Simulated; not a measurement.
**Single-point calculation, with input and output: NaP5**

The run: single-point calculation of NaP5 (Pnma, 24 atoms in the cell). Method and program: DFT, PBE, plane waves, PAW.

The structure derives from a Materials Project entry. The run did not end well. Figures and captions count atoms from 1; the log counts them from 0 in places.

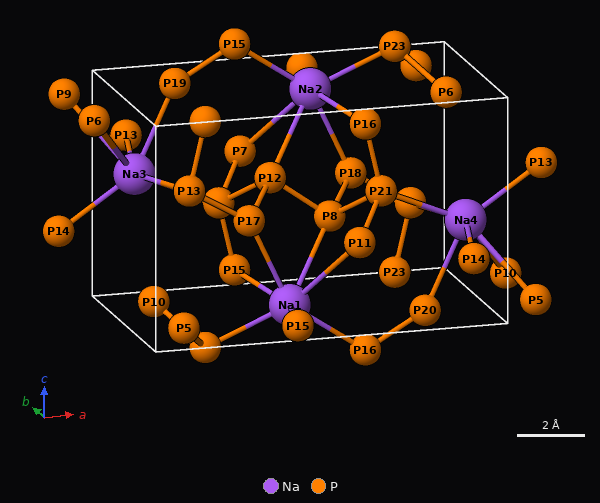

The input geometry (ball-and-stick view of the cell of the calculation, seen slightly off an axis; bonded neighbours outside the cell are drawn too; atoms are numbered from 1 in the order of the input).

## The input
```yaml
crystal:
  lattice:
    - [10.99345085, 0.0, 0.0]
    - [0.0, 6.52865109, 0.0]
    - [0.0, 0.0, 7.00711307]
  atoms:
    - { symbol: Na, position: [0.42581468, 0.25, 0.09297248] }
    - { symbol: Na, position: [0.57418532, 0.75, 0.90702752] }
    - { symbol: Na, position: [0.07418532, 0.75, 0.59297248] }
    - { symbol: Na, position: [0.92581468, 0.25, 0.40702752] }
    - { symbol: P, position: [0.08230042, 0.01272769, 0.09224748] }
    - { symbol: P, position: [0.91769958, 0.51272769, 0.90775252] }
    - { symbol: P, position: [0.41769958, 0.98727231, 0.59224748] }
    - { symbol: P, position: [0.58230042, 0.48727231, 0.40775252] }
    - { symbol: P, position: [0.91769958, 0.98727231, 0.90775252] }
    - { symbol: P, position: [0.08230042, 0.48727231, 0.09224748] }
    - { symbol: P, position: [0.58230042, 0.01272769, 0.40775252] }
    - { symbol: P, position: [0.41769958, 0.51272769, 0.59224748] }
    - { symbol: P, position: [0.1408544, 0.25, 0.63310432] }
    - { symbol: P, position: [0.8591456, 0.75, 0.36689568] }
    - { symbol: P, position: [0.3591456, 0.75, 0.13310432] }
    - { symbol: P, position: [0.6408544, 0.25, 0.86689568] }
    - { symbol: P, position: [0.31075075, 0.25, 0.47970436] }
    - { symbol: P, position: [0.68924925, 0.75, 0.52029564] }
    - { symbol: P, position: [0.18924925, 0.75, 0.97970436] }
    - { symbol: P, position: [0.81075075, 0.25, 0.02029564] }
    - { symbol: P, position: [0.68577858, 0.25, 0.5650914] }
    - { symbol: P, position: [0.31422142, 0.75, 0.4349086] }
    - { symbol: P, position: [0.81422142, 0.75, 0.0650914] }
    - { symbol: P, position: [0.18577858, 0.25, 0.9349086] }
  symmetry: { detect: false }
kpoints:
  mp_grid: { grid: [3, 5, 5] }
scf:
  occupations: { method: fermi_dirac, width: 0.05 }
  algorithm: density_mixing
  lower_state_search: "off"
hamiltonian:
  xc: pbe
  pseudopotentials: { kind: paw }
output:
  forces: true
  stress: true
  populations: true
  efg: { quadrupole_moments_barn: { Na: 0.104 }, contact_densities: true }
```

Launch command:
```bash
dft run input.yaml --threads 1 --pin off --max-ram 2560MiB --backend cpu --events-out ev --progress --plain --runs-dir out
```

## The program's output
```
Engine: dft, aarch64-unknown-linux-gnu
Pseudopotentials: kind: paw
Pseudopotential: Na, paw, valence charge 9, recommended cutoff 420 eV (normal), Na.paw
Pseudopotential: P, paw, valence charge 5, recommended cutoff 420 eV (normal), P.paw
Functional definition: PBE
  parameter kappa = 0.804
  parameter beta = 0.06672455060314922
  exchange = pbe_x(kappa = kappa, mu = beta*pi^2/3)
  correlation = pbe_c(beta = beta)
Crystal: 24 atoms, lattice volume = 502.917 Å³
Basis set: ecut = 420 eV, 9835 PW (Γ), exchange–correlation on 150×90×96 points (8 copies of the dense FFT grid, shifted against one another)
Bands: 92, of which v1, the nominal top of the filled ones, is band 68 counted from 1 (67 counted from 0)
Symmetry: 1 space group operations
k-points: 38 of 75 (time reversal used)
Non-local potential: Na, projectors of the file, l = 0: 3, l = 1: 2, l = 2: 1
Non-local potential: P, projectors of the file, l = 0: 2, l = 1: 2, l = 2: 2
PAW form: soft (Blöchl's): semilocal exchange-correlation on the pseudo side does not see the compensation charge
PAW one-centre angular grid: Na, 110 points (default); XC on 64 Gauss nodes
PAW one-centre angular grid: P, 110 points (default); XC on 64 Gauss nodes
Initial density: superposition of atomic densities (neutral atoms: chi_scale 0, normalization atom), corrected by the library's trained network
Initial wavefunctions: pseudopotential atomic-orbital guess
Functional: x = pbe(κ = 0.804, μ = 0.2195149727645171), c = pbe(β = 0.06672455060314922)
SCF iter   1: F=—  HF=-21064.058007 eV  |F-HF|=—  |Δ(HF+E_count)|=         —  Δρ=2.31e-3  dr2=3.07e-2  ethr=1.77e-3  ⟨swp⟩=8.9  Hψ=19118  notcnv=0  defer=101
preconditioner: auto → Resta (q_TF=auto, 2.194 Å⁻¹)  ε∞=4.6  [insulator: Δε(μ)=1.430 eV  Ē_g=8.946 eV  σ=0.050 eV  W_gap=1.00  n_scr=94 (ndim 8)  ℏωp=16.9 eV  f_vac=0.000  D(μ)=0.00/eV (n_scr^D=0)  ε∞_Penn≈4.6]
SCF iter   2: F=—  HF=-21064.050809 eV  |F-HF|=—  |Δ(HF+E_count)|=   7.20e-3  Δρ=1.24e-3  dr2=7.70e-3  ethr=2.26e-5  ⟨swp⟩=3.0  Hψ=7787  notcnv=0  defer=264
SCF iter   3: F=—  HF=-21064.051002 eV  |F-HF|=—  |Δ(HF+E_count)|=   1.93e-4  Δρ=3.42e-4  dr2=8.83e-4  ethr=5.66e-6  ⟨swp⟩=2.3  Hψ=5137  notcnv=0  defer=264
SCF iter   4: F=—  HF=-21064.051003 eV  |F-HF|=—  |Δ(HF+E_count)|=   1.12e-6  Δρ=1.19e-4  dr2=1.08e-4  ethr=6.49e-7  ⟨swp⟩=2.4  Hψ=5758  notcnv=0  defer=264
SCF iter   5: F=—  HF=-21064.051033 eV  |F-HF|=—  |Δ(HF+E_count)|=   3.04e-5  Δρ=2.94e-5  dr2=8.95e-6  ethr=7.94e-8  ⟨swp⟩=2.2  Hψ=4653  notcnv=0  defer=264
SCF iter   6: F=—  HF=-21064.050920 eV  |F-HF|=—  |Δ(HF+E_count)|=   1.14e-4  Δρ=1.02e-5  dr2=6.60e-7  ethr=6.58e-9  ⟨swp⟩=2.4  Hψ=6222  notcnv=0  defer=264
```

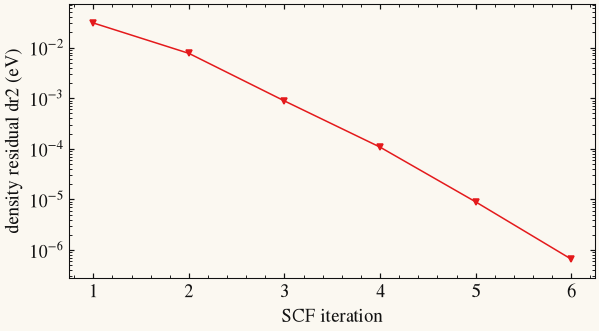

Convergence of the self-consistent field: density residual dr2 against the SCF iteration. The run ended after 6 iterations.

```
Error: SIGTERM received: cancelled by the caller after 6 completed SCF iterations
```

## What the run reported

```json
{"quantity": "outcome", "value": "stopped at the time limit"}
{"quantity": "space group (tolerance 0.01 Å)", "value": "Pnma (62)"}
{"quantity": "hardware", "value": "1 thread of Arm Neoverse V2, 24 GiB of memory available, shared host"}
{"quantity": "wall time", "value": "2 min"}
{"quantity": "peak memory", "value": "1.4 GiB"}
```

## Diagnosis

Settings chosen away from the usual ones: scf.algorithm = "density_mixing", scf.lower_state_search = "off", crystal.symmetry = {"detect": false}. The run was cut off by its time limit, so the output is incomplete.
